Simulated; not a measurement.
Consider InP (slab).

```yaml
crystal:
  lattice:
    - [3.86019, 0.00000, 0.00000]
    - [0.00000, 5.45913, 0.00000]
    - [0.00000, 0.00000, 24.65048]
  atoms:
    - { symbol: In, position: [0.50000, 0.50000, 0.30425] }
    - { symbol: P, position: [0.50000, 0.00000, 0.30425] }
    - { symbol: In, position: [0.00000, 0.00000, 0.38255] }
    - { symbol: P, position: [0.00000, 0.50000, 0.38255] }
    - { symbol: In, position: [0.50000, 0.50000, 0.46085] }
    - { symbol: P, position: [0.50000, 0.00000, 0.46085] }
    - { symbol: In, position: [0.00000, 0.00000, 0.53915] }
    - { symbol: P, position: [0.00000, 0.50000, 0.53915] }
    - { symbol: In, position: [0.50000, 0.50000, 0.61745] }
    - { symbol: P, position: [0.50000, 0.00000, 0.61745] }
    - { symbol: In, position: [0.00000, 0.00000, 0.69575] }
    - { symbol: P, position: [0.00000, 0.50000, 0.69575] }
```

Not relaxed (largest force component 0.6 eV/Å).

These are results of DFT PBEsol, scalar-relativistic, plane waves, PAW, not measurements.

What will maps of the valence pseudo-density and electron localisation function show?

In–P (2.73 Å): ρ is about 0.31 e/Å³ halfway; the ELF peaks at about 0.80 in the valence shell of P, 0.8 Å from its nucleus, and is about 0.45 at the midpoint.

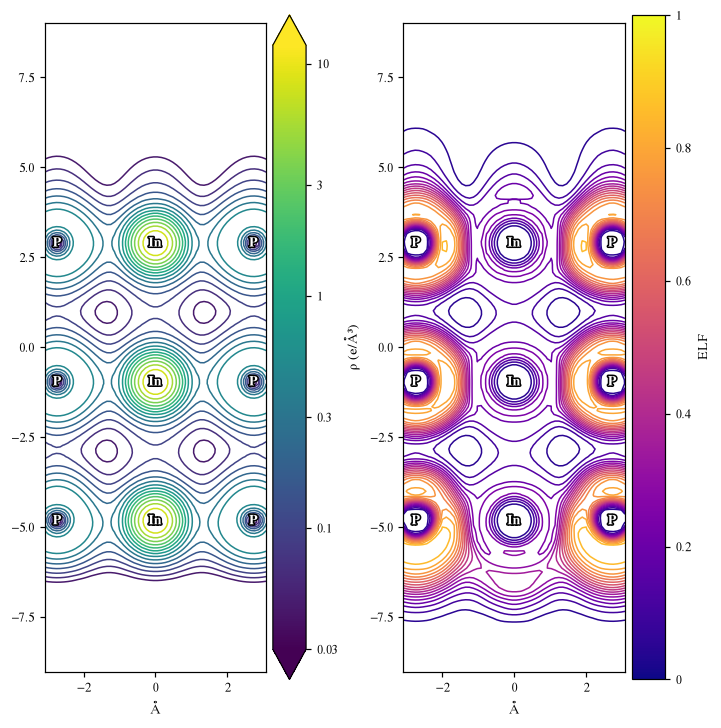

Computed valence pseudo-density and electron localisation function on the (100) plane of the calculation cell, a cut from vacuum to vacuum, in this order. 

The density is the valence pseudo-density of a PAW calculation; it isn't the true density close to the nuclei.

The PBEsol single point behind this (12 atoms in its input) took 3.6 min on one thread of Arm Neoverse N1, with a peak memory of 0.85 GiB. Command: `dft run input.yaml --threads 1 --pin off --max-ram 2560MiB --backend cpu --events-out ev --progress --plain --runs-dir out`. The host was shared, so the time is rough. The program was a development build.
